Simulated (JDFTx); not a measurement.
**Geometry relaxation, with input and output: SbAs (part 3 of 3)**

Continued. System: SbAs (R3m, 2 atoms in the cell). Method: Kohn-Sham DFT of a periodic cell, r2SCAN, SG15-PBE-1.2, no spin polarisation (JDFTx 1.7.0 (patched build)); cutoff 1088.45 eV, 4×4×4 k-mesh, fermi-dirac of 0.05 eV. The structure derives from a Materials Project entry.

Geometry of the input (Å; fractional positions):
```
2.0327  1.1736  3.7166
-2.0327  1.1736  3.7166
0.0000  -2.3472  3.7166
Sb 0.7709  0.7709  0.7709
As 0.2291  0.2291  0.2291
```

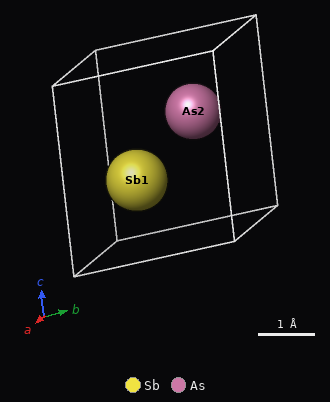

Figure 1. The geometry at step 6 of the log (ball-and-stick view of the reduced cell, seen slightly off an axis; atoms are numbered from 1 in the order of the input).

The program's output, continued
```
# Strain tensor in Cartesian coordinates:
[   0.00840707            0            0  ]
[            0   0.00840707 -1.09785e-13  ]
[            0 -1.10141e-13   -0.0229211  ]

# Stress tensor in Cartesian coordinates [Eh/a0^3]:
[ -3.28064e-06            0            0  ]
[            0 -3.28064e-06            0  ]
[            0            0 -9.27691e-07  ]

# Ionic positions in lattice coordinates:
ion Sb   0.772747697345545   0.772747697345545   0.772747697345587 1
ion As   0.227254302654455   0.227254302654455   0.227254302654413 1

# Forces in Cartesian coordinates:
force Sb  -0.000000000000000  -0.000000000000000  -0.000702110673942 1
force As  -0.000000000000000  -0.000000000000000   0.000670561503315 1

# Energy components:
   Eewald =      -57.7187536473024991
       EH =       16.4869244299495996
     Eloc =      -46.6913475962621334
      Enl =      -13.8660611457442506
      Exc =       -9.1866446625352491
       KE =       34.4408549969868858
-------------------------------------
     Etot =      -76.5350276249076416
       TS =        0.0001049468783934
-------------------------------------
        F =      -76.5351325717860362

LatticeMinimize: Iter:   7  F: -76.535132571786036  |grad|_K:  9.992e-04  alpha:  1.000e+00  linmin: -2.586e-01

-------- Electronic minimization -----------
Will mix electronic and kinetic density at each iteration.
	FillingsUpdate:  mu: +0.350417366  nElectrons: 20.000000
	FillingsUpdate:  mu: +0.350655684  nElectrons: 20.000000
SCF: Cycle:  0   F: -76.534199305044453   dF: -3.617e-03   |Residual|: 6.690e-02   |deigs|: 2.826e-04
	FillingsUpdate:  mu: +0.350953921  nElectrons: 20.000000
SCF: Cycle:  1   F: -76.535043487317324   dF: -8.442e-04   |Residual|: 2.830e-02   |deigs|: 7.968e-04
	FillingsUpdate:  mu: +0.351008327  nElectrons: 20.000000
[... 7 further cycles ...]
SCF: Cycle:  9   F: -76.535134238673464   dF: -4.379e-10   |Residual|: 7.278e-06   |deigs|: 9.626e-07
	FillingsUpdate:  mu: +0.350904701  nElectrons: 20.000000
SCF: Cycle: 10   F: -76.535134238778653   dF: -1.052e-10   |Residual|: 4.729e-06   |deigs|: 7.537e-07
SCF: Converged (|Delta E|<1.000000e-09 for 2 iters).

Setting wave functions to eigenvectors of Hamiltonian
# Lattice vectors:
R =
[      3.87975     -3.87975            0  ]
[      2.23997      2.23997     -4.47995  ]
[      6.83359      6.83359      6.83359  ]
unit cell volume = 356.325

# Strain tensor in Cartesian coordinates:
[    0.0100169            0            0  ]
[            0    0.0100169 -1.29728e-13  ]
[            0 -1.29927e-13   -0.0270183  ]

# Stress tensor in Cartesian coordinates [Eh/a0^3]:
[  4.22299e-06            0            0  ]
[            0  4.22299e-06            0  ]
[            0            0 -2.35202e-06  ]

# Ionic positions in lattice coordinates:
ion Sb   0.772454610004235   0.772454610004235   0.772454610004270 1
ion As   0.227547389995766   0.227547389995766   0.227547389995730 1

# Forces in Cartesian coordinates:
force Sb   0.000000000000000   0.000000000000000  -0.000099335428599 1
force As  -0.000000000000000  -0.000000000000000   0.000063953273628 1

# Energy components:
   Eewald =      -57.7587046542705309
       EH =       16.4571114216886087
     Eloc =      -46.6202682215558326
      Enl =      -13.8673325848955873
      Exc =       -9.1858078125721487
       KE =       34.4399718599251585
-------------------------------------
     Etot =      -76.5350299916803465
       TS =        0.0001042470983029
-------------------------------------
        F =      -76.5351342387786531

LatticeMinimize: Iter:   8  F: -76.535134238778653  |grad|_K:  3.419e-04  alpha:  1.000e+00  linmin:  3.277e-01

-------- Electronic minimization -----------
Will mix electronic and kinetic density at each iteration.
	FillingsUpdate:  mu: +0.350904701  nElectrons: 20.000000
	FillingsUpdate:  mu: +0.351635349  nElectrons: 20.000000
SCF: Cycle:  0   F: -76.535126828260388   dF: -4.111e-05   |Residual|: 1.137e-02   |deigs|: 3.670e-06
	FillingsUpdate:  mu: +0.351583121  nElectrons: 20.000000
SCF: Cycle:  1   F: -76.535133943079842   dF: -7.115e-06   |Residual|: 6.334e-03   |deigs|: 4.082e-04
	FillingsUpdate:  mu: +0.351499384  nElectrons: 20.000000
[... 4 further cycles ...]
SCF: Cycle:  6   F: -76.535135375607680   dF: -9.798e-10   |Residual|: 4.659e-05   |deigs|: 6.128e-06
	FillingsUpdate:  mu: +0.351490652  nElectrons: 20.000000
SCF: Cycle:  7   F: -76.535135375767581   dF: -1.599e-10   |Residual|: 6.716e-06   |deigs|: 2.205e-06
SCF: Converged (|Delta E|<1.000000e-09 for 2 iters).

Setting wave functions to eigenvectors of Hamiltonian
# Lattice vectors:
R =
[      3.87777     -3.87777            0  ]
[      2.23883      2.23883     -4.47766  ]
[      6.83371      6.83371      6.83371  ]
unit cell volume = 355.968

# Strain tensor in Cartesian coordinates:
[   0.00950073            0            0  ]
[            0   0.00950073 -1.29551e-13  ]
[            0 -1.29956e-13   -0.0270004  ]

# Stress tensor in Cartesian coordinates [Eh/a0^3]:
[  1.39379e-06            0            0  ]
[            0  1.39379e-06            0  ]
[            0            0 -3.23565e-06  ]

# Ionic positions in lattice coordinates:
ion Sb   0.772428893357094   0.772428893357094   0.772428893357128 1
ion As   0.227573106642907   0.227573106642907   0.227573106642872 1

# Forces in Cartesian coordinates:
force Sb  -0.000000000000000  -0.000000000000000  -0.000129710962909 1
force As   0.000000000000000   0.000000000000000   0.000083116351539 1

# Energy components:
   Eewald =      -57.7780980578037457
       EH =       16.4476111340156521
     Eloc =      -46.5921480779575532
      Enl =      -13.8670571769492224
      Exc =       -9.1864002068689317
       KE =       34.4410612423520064
-------------------------------------
     Etot =      -76.5350311432117820
       TS =        0.0001042325557922
-------------------------------------
        F =      -76.5351353757675810

LatticeMinimize: Iter:   9  F: -76.535135375767581  |grad|_K:  2.422e-04  alpha:  1.000e+00  linmin: -4.543e-01

-------- Electronic minimization -----------
Will mix electronic and kinetic density at each iteration.
	FillingsUpdate:  mu: +0.351490652  nElectrons: 20.000000
	FillingsUpdate:  mu: +0.351730629  nElectrons: 20.000000
SCF: Cycle:  0   F: -76.535122888746542   dF: -4.674e-05   |Residual|: 8.688e-03   |deigs|: 3.862e-06
	FillingsUpdate:  mu: +0.351740502  nElectrons: 20.000000
SCF: Cycle:  1   F: -76.535134456118001   dF: -1.157e-05   |Residual|: 3.777e-03   |deigs|: 1.690e-04
	FillingsUpdate:  mu: +0.351723061  nElectrons: 20.000000
[... 5 further cycles ...]
SCF: Cycle:  7   F: -76.535135749424086   dF: -2.703e-10   |Residual|: 5.432e-06   |deigs|: 6.450e-07
	FillingsUpdate:  mu: +0.351703412  nElectrons: 20.000000
SCF: Cycle:  8   F: -76.535135749477021   dF: -5.294e-11   |Residual|: 2.627e-06   |deigs|: 3.123e-07
SCF: Converged (|Delta E|<1.000000e-09 for 2 iters).

Setting wave functions to eigenvectors of Hamiltonian
# Lattice vectors:
R =
[      3.87685     -3.87685            0  ]
[       2.2383       2.2383      -4.4766  ]
[      6.83443      6.83443      6.83443  ]
unit cell volume = 355.837

# Strain tensor in Cartesian coordinates:
[   0.00926179            0            0  ]
[            0   0.00926179 -1.29004e-13  ]
[            0 -1.29269e-13   -0.0268983  ]

# Stress tensor in Cartesian coordinates [Eh/a0^3]:
[  4.77957e-07            0            0  ]
[            0  4.77957e-07            0  ]
[            0            0 -3.05533e-06  ]

# Ionic positions in lattice coordinates:
ion Sb   0.772389882364660   0.772389882364660   0.772389882364694 1
ion As   0.227612117635340   0.227612117635340   0.227612117635306 1

# Forces in Cartesian coordinates:
force Sb  -0.000000000000000   0.000000000000000  -0.000037913416948 1
force As   0.000000000000000   0.000000000000000   0.000000454284000 1

# Energy components:
   Eewald =      -57.7860483560721789
       EH =       16.4434220472058108
     Eloc =      -46.5802054136083683
      Enl =      -13.8670116600187292
      Exc =       -9.1865565084058307
       KE =       34.4413685584188869
-------------------------------------
     Etot =      -76.5350313324804148
       TS =        0.0001044169966013
-------------------------------------
        F =      -76.5351357494770212

LatticeMinimize: Iter:  10  F: -76.535135749477021  |grad|_K:  1.590e-04  alpha:  1.000e+00  linmin: -1.708e-01

-------- Electronic minimization -----------
Will mix electronic and kinetic density at each iteration.
	FillingsUpdate:  mu: +0.351703412  nElectrons: 20.000000
	FillingsUpdate:  mu: +0.351547617  nElectrons: 20.000000
SCF: Cycle:  0   F: -76.535135349661005   dF: -1.089e-05   |Residual|: 3.300e-03   |deigs|: 7.071e-07
	FillingsUpdate:  mu: +0.351562949  nElectrons: 20.000000
SCF: Cycle:  1   F: -76.535135969015769   dF: -6.194e-07   |Residual|: 1.934e-03   |deigs|: 9.748e-05
	FillingsUpdate:  mu: +0.351579877  nElectrons: 20.000000
[... 3 further cycles ...]
SCF: Cycle:  5   F: -76.535136155133813   dF: -7.788e-10   |Residual|: 2.160e-05   |deigs|: 6.772e-07
	FillingsUpdate:  mu: +0.351576771  nElectrons: 20.000000
SCF: Cycle:  6   F: -76.535136155304144   dF: -1.703e-10   |Residual|: 7.629e-06   |deigs|: 6.432e-07
SCF: Converged (|Delta E|<1.000000e-09 for 2 iters).

Setting wave functions to eigenvectors of Hamiltonian
# Lattice vectors:
R =
[      3.87652     -3.87652            0  ]
[      2.23811      2.23811     -4.47622  ]
[      6.83715      6.83715      6.83715  ]
unit cell volume = 355.917

# Strain tensor in Cartesian coordinates:
[   0.00917486            0            0  ]
[            0   0.00917486  -1.2712e-13  ]
[            0 -1.27499e-13   -0.0265109  ]

# Stress tensor in Cartesian coordinates [Eh/a0^3]:
[   5.0633e-07            0            0  ]
[            0   5.0633e-07            0  ]
[            0            0 -2.23925e-06  ]

# Ionic positions in lattice coordinates:
ion Sb   0.772385044359923   0.772385044359923   0.772385044359956 1
ion As   0.227616955640078   0.227616955640078   0.227616955640044 1

# Forces in Cartesian coordinates:
force Sb  -0.000000000000000   0.000000000000000   0.000016007164075 1
force As   0.000000000000000  -0.000000000000000  -0.000049900913163 1

# Energy components:
   Eewald =      -57.7810839033093586
       EH =       16.4462808526509789
     Eloc =      -46.5879156567003960
      Enl =      -13.8670172114702321
      Exc =       -9.1864636860480715
       KE =       34.4411681214012262
-------------------------------------
     Etot =      -76.5350314834758478
       TS =        0.0001046718283012
-------------------------------------
        F =      -76.5351361553041443

LatticeMinimize: Iter:  11  F: -76.535136155304144  |grad|_K:  1.266e-04  alpha:  1.000e+00  linmin: -9.280e-01
LatticeMinimize: Converged (|Delta F|<1.000000e-06 for 2 iters).

Dumping 'run.eigStats' ...
	eMin: -0.709544 at state 6 ( [ +0.000000 +0.500000 +0.500000 ] spin 0 )
	HOMO: +0.347336 at state 2 ( [ +0.000000 +0.000000 +0.500000 ] spin 0 )
	mu  : +0.351577
	LUMO: +0.355817 at state 2 ( [ +0.000000 +0.000000 +0.500000 ] spin 0 )
	eMax: +0.800104 at state 11 ( [ +0.250000 +0.500000 -0.250000 ] spin 0 )
	HOMO-LUMO gap: +0.008481
	Optical gap  : +0.008481 at state 2 ( [ +0.000000 +0.000000 +0.500000 ] spin 0 )
Done!
```

Trajectory as extended XYZ (Å, eV, eV/Å), 12 frames, from step=0 to step=11
```
2
Lattice="2.0327 1.1736 3.7166 -2.0327 1.1736 3.7166 0.0000 -2.3472 3.7166" Properties=species:S:1:pos:R:3:forces:R:3 step=0 energy=-2082.61344
Sb    0.0000    0.0000    8.5954    0.0000   0.0000   0.3386
As    0.0000    0.0000    2.5544    0.0000   0.0000  -0.3387
2
Lattice="2.0328 1.1736 3.7149 -2.0328 1.1736 3.7149 0.0000 -2.3473 3.7149" Properties=species:S:1:pos:R:3:forces:R:3 step=1 energy=-2082.61589
Sb    0.0000    0.0000    8.5950    0.0000   0.0000   0.2878
As    0.0000    0.0000    2.5498    0.0000   0.0000  -0.2885
2
Lattice="2.0356 1.1753 3.7031 -2.0356 1.1753 3.7031 0.0000 -2.3505 3.7031" Properties=species:S:1:pos:R:3:forces:R:3 step=2 energy=-2082.62321
Sb    0.0000    0.0000    8.5862    0.0000   0.0000   0.0167
As    0.0000    0.0000    2.5232    0.0000   0.0000  -0.0161
2
Lattice="2.0379 1.1766 3.6988 -2.0379 1.1766 3.6988 0.0000 -2.3532 3.6988" Properties=species:S:1:pos:R:3:forces:R:3 step=3 energy=-2082.62391
Sb    0.0000    0.0000    8.5774    0.0000   0.0000   0.0038
As    0.0000    0.0000    2.5191    0.0000   0.0000  -0.0030
2
Lattice="2.0435 1.1798 3.6861 -2.0435 1.1798 3.6861 0.0000 -2.3597 3.6861" Properties=species:S:1:pos:R:3:forces:R:3 step=4 energy=-2082.62522
Sb    0.0000    0.0000    8.5480    0.0000   0.0000   0.0021
As    0.0000    0.0000    2.5102    0.0000   0.0000  -0.0018
2
Lattice="2.0459 1.1812 3.6677 -2.0459 1.1812 3.6677 0.0000 -2.3624 3.6677" Properties=species:S:1:pos:R:3:forces:R:3 step=5 energy=-2082.62615
Sb    0.0000    0.0000    8.5056    0.0000   0.0000  -0.0242
As    0.0000    0.0000    2.4977    0.0000   0.0000   0.0238
2
Lattice="2.0476 1.1822 3.6564 -2.0476 1.1822 3.6564 0.0000 -2.3644 3.6564" Properties=species:S:1:pos:R:3:forces:R:3 step=6 energy=-2082.62661
Sb    0.0000    0.0000    8.4778    0.0000   0.0000  -0.0192
As    0.0000    0.0000    2.4913    0.0000   0.0000   0.0180
2
Lattice="2.0498 1.1835 3.6314 -2.0498 1.1835 3.6314 0.0000 -2.3669 3.6314" Properties=species:S:1:pos:R:3:forces:R:3 step=7 energy=-2082.62705
Sb    0.0000    0.0000    8.4185    0.0000   0.0000  -0.0361
As    0.0000    0.0000    2.4758    0.0000   0.0000   0.0345
2
Lattice="2.0531 1.1853 3.6162 -2.0531 1.1853 3.6162 0.0000 -2.3707 3.6162" Properties=species:S:1:pos:R:3:forces:R:3 step=8 energy=-2082.62710
Sb    0.0000    0.0000    8.3800    0.0000   0.0000  -0.0051
As    0.0000    0.0000    2.4686    0.0000   0.0000   0.0033
2
Lattice="2.0520 1.1847 3.6162 -2.0520 1.1847 3.6162 0.0000 -2.3695 3.6162" Properties=species:S:1:pos:R:3:forces:R:3 step=9 energy=-2082.62713
Sb    0.0000    0.0000    8.3799    0.0000   0.0000  -0.0067
As    0.0000    0.0000    2.4689    0.0000   0.0000   0.0043
2
Lattice="2.0515 1.1845 3.6166 -2.0515 1.1845 3.6166 0.0000 -2.3689 3.6166" Properties=species:S:1:pos:R:3:forces:R:3 step=10 energy=-2082.62714
Sb    0.0000    0.0000    8.3803    0.0000   0.0000  -0.0019
As    0.0000    0.0000    2.4696    0.0000   0.0000   0.0000
2
Lattice="2.0514 1.1844 3.6181 -2.0514 1.1844 3.6181 0.0000 -2.3687 3.6181" Properties=species:S:1:pos:R:3:forces:R:3 step=11 energy=-2082.62715
Sb    0.0000    0.0000    8.3836    0.0000   0.0000   0.0008
As    0.0000    0.0000    2.4706    0.0000   0.0000  -0.0026
```

Summary

```csv
quantity,value
outcome,converged
space group (tolerance 0.01 Å),R3m (160)
electrons treated,20
free energy,−2082.6272 eV
Fermi energy,9.567 eV
gap on the k-point mesh,0.23 eV
pressure,0.01 GPa
final volume,52.74 Å³
largest force (length of the vector) at the end,0.003 eV/Å
final cell,"a = 4.324 Å, b = 4.324 Å, c = 4.324 Å, α = 56.64°, β = 56.64°, γ = 56.64°"
hardware,"2 threads of Arm Neoverse V2, 24 GiB of memory available, shared host"
```

Points of doubt noted for this run: coarse mesh; metagga forces on grid.
